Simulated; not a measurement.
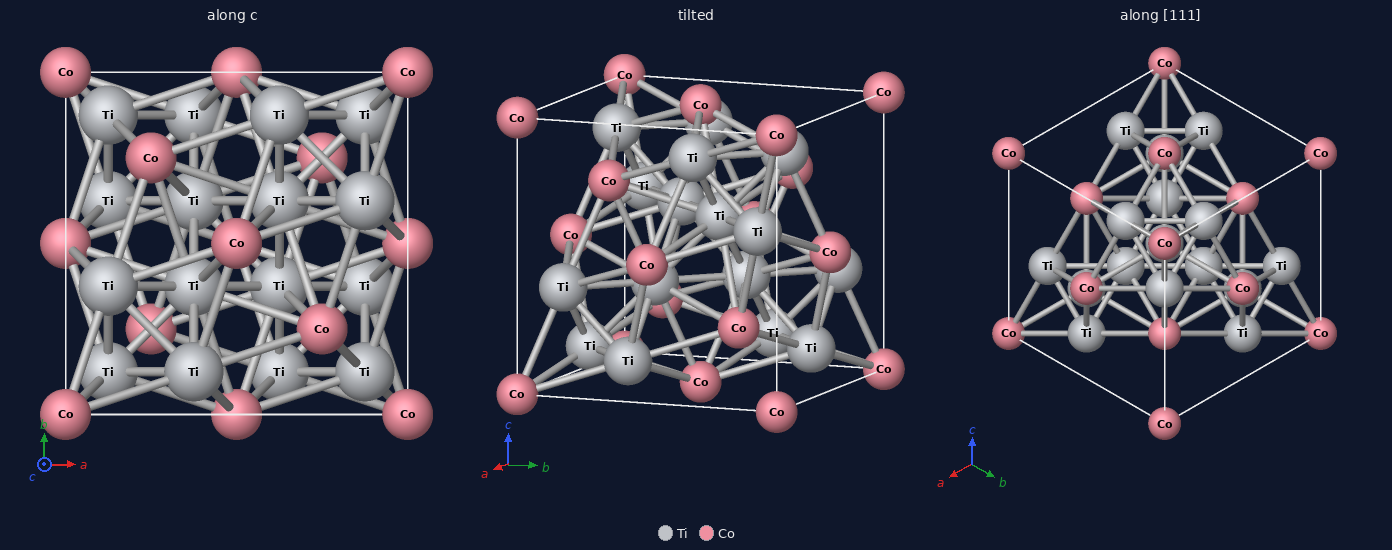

The image is a ball-and-stick drawing of a crystal, viewed along the c axis, slightly off an axis and along [111]. The conventional unit cell is outlined; an atom on or near a face, edge or corner is repeated at each equivalent position.

The lattice constants are a = 7.343 Å, b = 7.343 Å, c = 7.343 Å, α = 90.00°, β = 90.00°, γ = 90.00°.

Treated as bonds: Co–Ti up to 3.41 Å, Ti–Ti up to 2.91 Å (cut-off distances).

The composition is Ti2Co.

Question: What kind of lattice is this?

Answer: Face-centred cubic.

Question: What space-group symmetry does the structure have?

Answer: Fd-3m (No. 227), with Ti on 16d and Co on 8a.

Question: Which textbook structure type do you recognise?

Answer: Cubic Laves phase (C15, MgCu₂ type).

Question: What is the coordination of Ti?

Answer: Six Ti and six Co (about 2.6 Å to Ti, 3.0 Å to Co).

Question: How do the bonded atoms link up through the crystal?

Answer: The bonds build a three-dimensional framework.

The structure comes from a structure as deposited in the Crystallography Open Database. The cell was then strained or its atoms displaced on purpose. An electronic-structure calculation with the program was run on it.

At this level of theory the run's own cell isn't at rest (stretched, at -7 GPa), so its distances can differ from those at equilibrium, the more so the softer the solid.

The r2SCAN single point behind this (6 atoms in its input) took 5.7 min (wall time) on one thread of Intel Xeon at 2.7 GHz, with a peak memory of 1.7 GiB. Launch command: `dft run input.yaml --threads 1 --pin off --max-ram 2560MiB --backend cpu --events-out ev --progress --plain --runs-dir out`. The host was shared, and the program was a development build.
